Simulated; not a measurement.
# Calculations on VO$_{2}$

Part 1: Relaxation

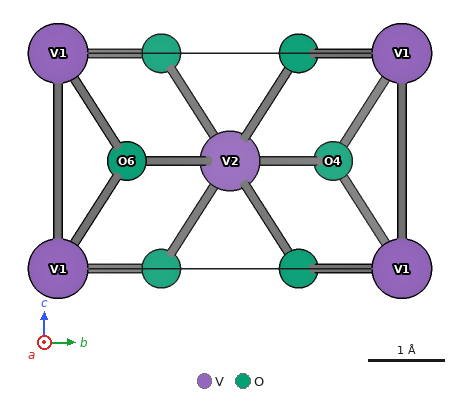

This is the input geometry for a relaxation of solid VO$_{2}$ (set up in P4_2/mnm). A ball-and-stick model of the cell of the calculation, seen along the a axis.

All numbers below come from DFT PBEsol, scalar-relativistic, plane waves, PAW.

Input
```yaml
crystal:
  lattice:
    - [4.5546, 0.0, 0.0]
    - [0.0, 4.5546, 0.0]
    - [0.0, 0.0, 2.8528]
  atoms:
    - { symbol: V, position: [0.0, 0.0, 0.0], spin: 0.9 }
    - { symbol: V, position: [0.5, 0.5, 0.5], spin: 0.9 }
    - { symbol: O, position: [0.3001, 0.3001, 0.0] }
    - { symbol: O, position: [0.1999, 0.8001, 0.5] }
    - { symbol: O, position: [0.6999, 0.6999, 0.0] }
    - { symbol: O, position: [0.8001, 0.1999, 0.5] }
basis:
  ecutwfc: 420
kpoints:
  mp_grid: { grid: [8, 8, 12] }
hamiltonian:
  xc: pbesol
scf:
  occupations: { method: gaussian, width: 0.1 }
output:
  forces: true
  stress: true
  eigenvalues: true
  populations: true
magnetization:
  spin_polarized: true
relax:
  adjacent_minimum: "off"
  f_tol: 0.005
  max_steps: 80
  cell: { stress_tol: 0.05 }
```

Command:
```bash
dft run input.yaml --threads 2 --pin off --max-ram 5120MiB --backend cpu --events-out ev --progress --plain --runs-dir out
```

Question: Predict the outcome.

Answer: After 4 accepted moves (6 points after the start) the energy has fallen by 6.3 meV per atom. Largest force component: 0.027 eV/Å at the start, under 0.0001 eV/Å at the end. The pressure goes from −6.43 to −0.01 GPa. At 2 points the geometry stayed and the basis and grid were re-selected for the new cell (energy shift of 1.2 meV per atom at most each time). The largest moves relative to the cell, 0.008 Å, are those of O3, O4, O5 and O6. O3 goes along [−1 −1 0]. V stays in place. The volume changes by −2.6 %, with a = b 4.555 → 4.536 Å (−0.4 %), c 2.853 → 2.802 Å (−1.8 %). Among the contacts that change: V1–V1 2.853 → 2.802 Å, V1–O4 1.922 → 1.904 Å, V1–O3 1.933 → 1.918 Å. The space group stays P4_2/mnm (No. 136). The run took 94 s on 2 threads of Intel(R) Xeon(R) Platinum 8259CL CPU @ 2.50GHz (Skylake/Cascade Lake), on a shared host, peak memory 0.65 GiB.

Step by step:

| step | E − E(0), meV/atom | largest force component, eV/Å | pressure, GPa | volume, Å³/atom | note |
| --- | --- | --- | --- | --- | --- |
| 0 | 0.00 | 0.0266 | -6.43 | 9.863 |  |
| 1 | -6.25 | 0.0242 | -2.39 | 9.705 |  |
| 2 | -7.47 | 0.0009 | 0.10 | 9.615 |  |
| 3 | -7.45 | 0.0015 | 0.00 | 9.618 |  |
| 4 | -6.30 | 0.0016 | -0.22 | 9.618 | same geometry, new basis |
| 5 | -6.35 | 0.0001 | 0.00 | 9.610 |  |
| 6 | -6.29 | 0.0001 | -0.01 | 9.610 | same geometry, new basis |

The end point in the same view:

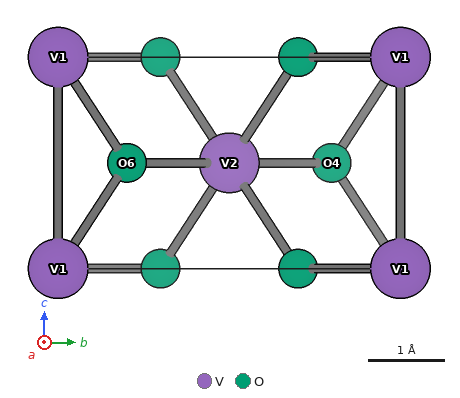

Part 2: Relaxation

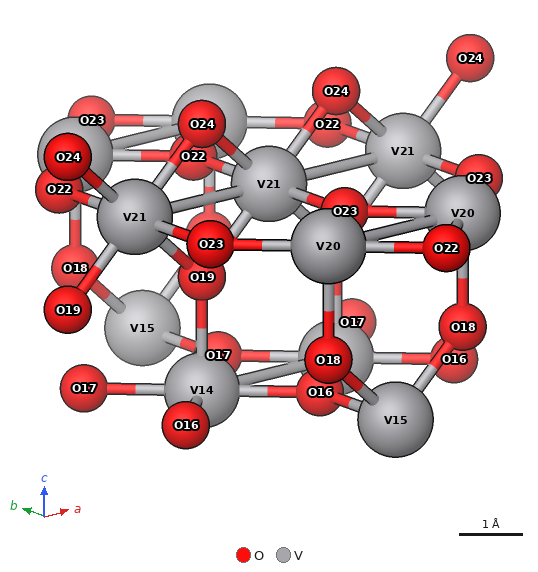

Starting structure of a slab of composition VO2 (cut from the P4_2/mnm phase). A ball-and-stick model of the atoms within 5.0 Å of the atom that moves most (axes of the 2 × 1 repeat of the cell, outlined in the plane, without the vacuum), seen from a free direction.

Case: (1 1 0) slab, atoms relaxed. The slab is the (1 1 0) face of VO2.

Method: DFT PBEsol, scalar-relativistic, plane waves, PAW.

Input file:
```yaml
crystal:
  lattice:
    - [2.8022713545, 0.0, 0.0]
    - [0.0, 6.4150800245, 0.0]
    - [0.0, 0.0, 27.2023798403]
  atoms:
    - { symbol: O, position: [0.0, 0.0, 0.275711171] }
    - { symbol: V, position: [0.0, 0.5, 0.3231290774], spin: 0.87 }
    - { symbol: V, position: [0.5, 0.0, 0.3231290774], spin: 0.87 }
    - { symbol: O, position: [0.5, 0.2989300372, 0.3231290774] }
    - { symbol: O, position: [0.5, 0.7010699628, 0.3231290774] }
    - { symbol: O, position: [0.0, 0.0, 0.3705469839] }
    - { symbol: O, position: [0.0, 0.5, 0.3936251194] }
    - { symbol: V, position: [0.0, 0.0, 0.4410430258], spin: 0.87 }
    - { symbol: V, position: [0.5, 0.5, 0.4410430258], spin: 0.87 }
    - { symbol: O, position: [0.5, 0.7989300372, 0.4410430258] }
    - { symbol: O, position: [0.5, 0.2010699628, 0.4410430258] }
    - { symbol: O, position: [0.0, 0.5, 0.4884609322] }
    - { symbol: O, position: [0.0, 0.0, 0.5115390678] }
    - { symbol: V, position: [0.0, 0.5, 0.5589569742], spin: 0.87 }
    - { symbol: V, position: [0.5, 0.0, 0.5589569742], spin: 0.87 }
    - { symbol: O, position: [0.5, 0.2989300372, 0.5589569742] }
    - { symbol: O, position: [0.5, 0.7010699628, 0.5589569742] }
    - { symbol: O, position: [0.0, 0.0, 0.6063748806] }
    - { symbol: O, position: [0.0, 0.5, 0.6294530161] }
    - { symbol: V, position: [0.0, 0.0, 0.6768709226], spin: 0.87 }
    - { symbol: V, position: [0.5, 0.5, 0.6768709226], spin: 0.87 }
    - { symbol: O, position: [0.5, 0.7989300372, 0.6768709226] }
    - { symbol: O, position: [0.5, 0.2010699628, 0.6768709226] }
    - { symbol: O, position: [0.0, 0.5, 0.724288829] }
basis:
  ecutwfc: 420
kpoints:
  mp_grid: { grid: [12, 6, 1] }
hamiltonian:
  xc: pbesol
scf:
  occupations: { method: gaussian, width: 0.1 }
output:
  forces: true
  eigenvalues: true
  populations: true
magnetization:
  spin_polarized: true
relax:
  adjacent_minimum: "off"
  f_tol: 0.02
  max_steps: 60
efield:
  axis: 3
  dipole_correction: true
  ramp_width: 0.04
checkpoint:
  read: start.run
  write: ck
  compress: false
  write_wavefunctions: false
  write_every: 100000
```

Command:
```bash
dft run input.yaml --threads 2 --pin off --max-ram 5120MiB --backend cpu --events-out ev --progress --plain --runs-dir out
```

### Predict the outcome.

After 6 geometry steps the energy has fallen by 2.113 eV per cell of the calculation. Largest force component: 3.4 eV/Å at the start, 0.013 eV/Å at the end. The largest moves relative to the layer's centre, 0.29 Å, are those of V3 and V21. V21 goes along the normal (+c). Largest moves by element: V 0.29 Å, O 0.20 Å. The lattice vectors keep their values. Among the contacts that change: O18–V20 1.918 → 1.722 Å, V21–O24 1.904 → 1.763 Å, O19–V21 1.904 → 2.001 Å, V14–O19 1.918 → 1.824 Å. Among the angles between lasting bonds that change: V21–O24–V21 94.7° → 105.3°, V21–O19–V21 94.7° → 88.9°, V14–O19–V21 132.6° → 135.6°.

The end point in the same view:

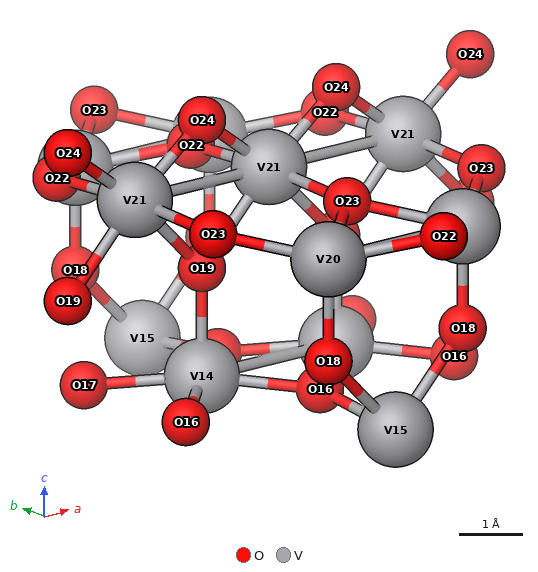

Part 3: A change

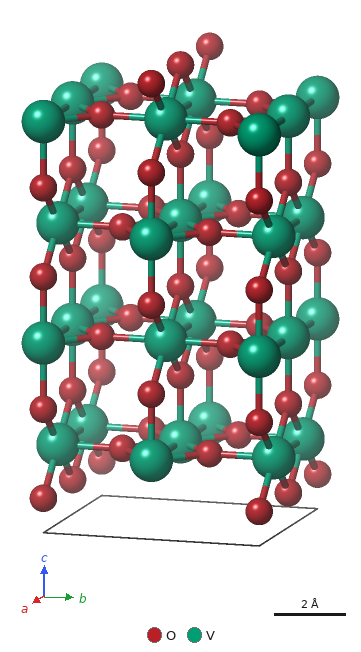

This is a (1 1 0) slab of VO2 as cut from the relaxed bulk. A ball-and-stick model of the 2 × 1 repeat of the cell, outlined in the plane, without the vacuum, seen slightly off an axis.

Computed with an electronic-structure code, DFT PBEsol, scalar-relativistic, plane waves, PAW. (plane-wave cutoff 420 eV; occupations gaussian; smearing width 0.1 eV; collinear spin) The k-mesh is chosen for each cell (12×6×11, 12×6×1).

Now this is done to it. The atoms of the slab are relaxed at the bulk's in-plane cell.

Question: What does the calculation give for the changed structure?

Answer: The surface energy (mean of the two faces) falls from 1.34 to 0.39 J/m². The top spacing, between the O and V2O2 planes, goes from 1.29 to 1.25 Å (−3.3 %), the bottom one (O to V2O2) from 1.29 to 1.25 Å (−3.3 %). The work function of the top face goes from 5.48 to 5.39 eV. The cell doesn't change. The largest moves relative to the layer's centre, 0.29 Å, are those of V atoms. By element the largest moves are V 0.29 Å, O 0.20 Å. Some distances before and after: O–V 1.918 → 1.722 to 2.074 Å, O–V 1.904 → 1.763 to 2.003 Å.

Drawn alike, the variant:

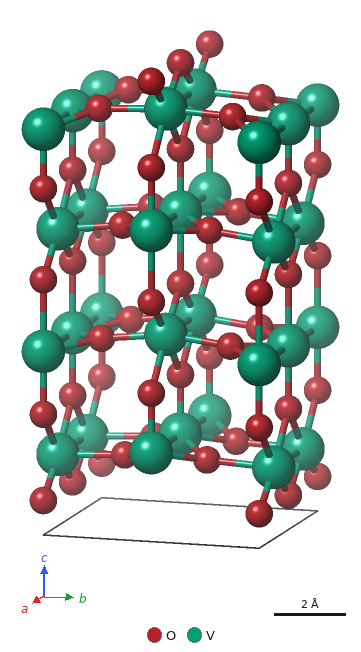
